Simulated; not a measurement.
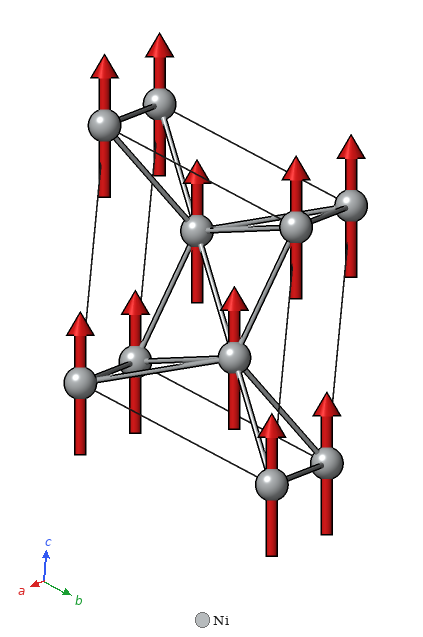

Drawn in the ball-and-stick manner and seen slightly off an axis. The cell (the run's own, in a reduced setting) is outlined; an atom on or near a face, edge or corner is repeated at each equivalent position. Arrows are the site magnetic moments above 0.25 μB; longer means larger, and red and blue are up and down (without spin-orbit coupling the axis itself is arbitrary).

This is the state reached for Ni. The calculation: unnamed code, DFT LDA, scalar-relativistic, plane waves, PAW, with a cutoff energy of 420 eV, k-points about 0.23 Å⁻¹ apart, Gaussian smearing of 0.1 eV, collinear spins.

Q: Read the magnetic state from the picture.

A: Ferromagnetic (within this cell). Site moments: 3 Ni +0.6 μB. The net spin moment of the whole cell is 1.6 μB.

The structure was taken from a structure based on an entry of the Materials Project. The cell was then strained or its atoms displaced on purpose. An electronic-structure calculation with the program was run on it.

At this level of theory the cell isn't at rest (compressed, at 27 GPa), so its distances can differ from those at equilibrium, the more so the softer the solid, and its magnetic state may change on relaxation.

Run time: the LDA single point behind this (3 atoms in its input) took 32 s (wall time) on 4 threads of Intel Xeon at 2.7 GHz, with a peak memory of 0.85 GiB. Command: `dft run input.yaml --threads 4 --pin off --max-ram 8192MiB --backend cpu --events-out ev --progress --plain --runs-dir out`. The host was shared, and the program was a development build.
